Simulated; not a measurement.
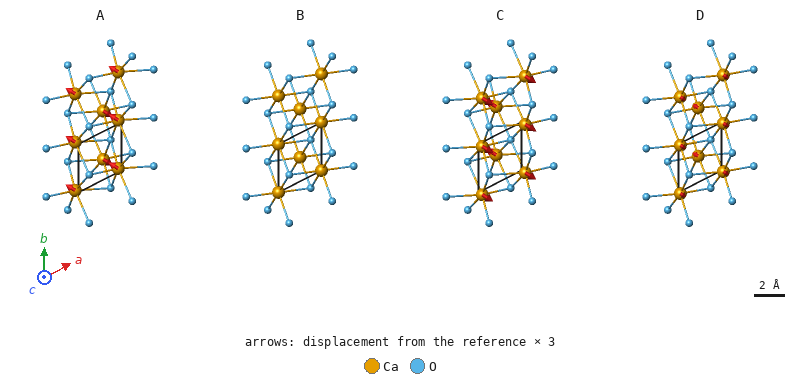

Solid CaO (Fm-3m): a normal mode of wave vector (0, 0, 1/2) of the primitive cell, folded into a doubled cell, (one arbitrary combination within a set of 2 degenerate modes) is frozen in with the cell fixed, the amplitude being the largest displacement of an atom. The picture is a ball-and-stick view of the cell of the calculation, repeated 1 × 2 × 1 with one cell outlined, seen along the c axis. Red arrows: displacements from the reference.

Computed with DFT PBEsol, scalar-relativistic, plane waves, PAW. Settings: plane-wave cutoff 420 eV; k-point mesh 9 × 9 × 8; occupations gaussian; smearing width 0.05 eV; no spin polarisation. Energies (free energies at the smearing named) are counted from the cell as listed in its source, which wasn't relaxed.

Order these geometries by energy, lowest first.

Lowest first: B (the amplitude 0.00 Å, 0 meV/cell), D (the amplitude −0.15 Å, 73 meV/cell), A (the amplitude 0.2625 Å, 227 meV/cell), C (the amplitude −0.30 Å, 300 meV/cell). Over the whole scan: the harmonic wavenumber of the mode is 147 cm⁻¹, a stable vibration. The lowest computed point lies at the amplitude 0.00 Å (0 meV/cell). At the ends of the scan the energy is 300 meV/cell (−0.30 Å) and 300 meV/cell (0.30 Å). The well is symmetric. At the highest point the shortest interatomic distance is 2.25 Å, against 2.45 Å in the reference.

Wall times, where recorded: PBEsol single point (9 runs, 4 atoms), 7.3 to 10 s each; PBEsol phonon run, 1.8 min. They ran on 2 threads (processor not recorded). Launch command: `dft run input.yaml --threads 2 --pin off --max-ram 2560MiB --backend cpu --events-out ev --progress --plain --runs-dir out`. This isn't a like-for-like benchmark. The program was a development build.
